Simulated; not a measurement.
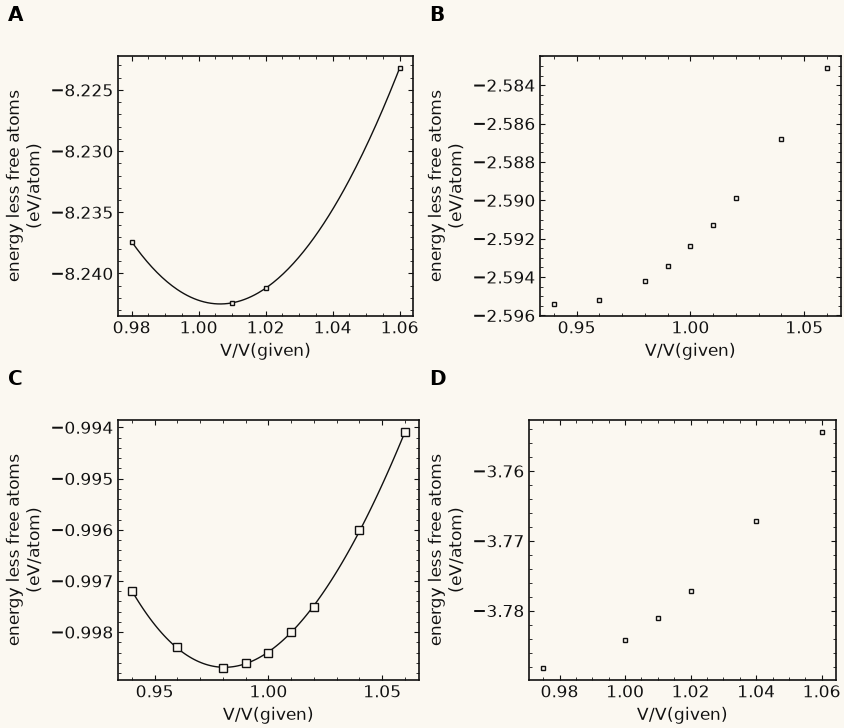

Each panel shows the energy less free atoms against V/V(given) for one of these solids: NaH, Fm-3m (No. 225), 14.5 Å³/atom; Rb, Im-3m (No. 229), 88.4 Å³/atom; SiO₂, I-42d (No. 122), 14.1 Å³/atom; ZnS, F-43m (No. 216), 19.8 Å³/atom.

Method: periodic Kohn-Sham DFT of a crystal at fixed atoms, scaled to the stated factor times the given cell; pressure positive in compression, energy less spherical unpolarised free atoms. Level: PBEsol.

Which panel belongs to which solid?

A is SiO₂ (energy less free atoms from −8.2424 eV/atom to −8.2232 eV/atom); B is NaH (energy less free atoms from −2.5954 eV/atom to −2.5831 eV/atom); C is Rb (energy less free atoms from −0.9987 eV/atom to −0.9941 eV/atom, V0 86.67 Å³/atom, B0 2.98 GPa); D is ZnS (energy less free atoms from −3.7882 eV/atom to −3.7544 eV/atom).

For SiO₂, limits of the calculation: the atomic fractions, and in a volume scan the shape, are frozen while scaling, which makes layered, chain and framework solids too stiff.

For ZnS, limits of the calculation: the volumes run don't bracket the minimum of the energy, so any equilibrium value is extrapolated.

Timing: 28 timed runs behind this needed 1.9 s to 1.8 min of wall time each (median 2.7 s), on 1 to 2 threads of Arm Neoverse V1 or Arm Neoverse V2. Launch command of the longest: `dft run input.yaml --threads 2 --pin off --max-ram 8192MiB --backend cpu --events-out ev --progress --plain --runs-dir out`. The hosts were shared, so the times are rough. The program was a development build.
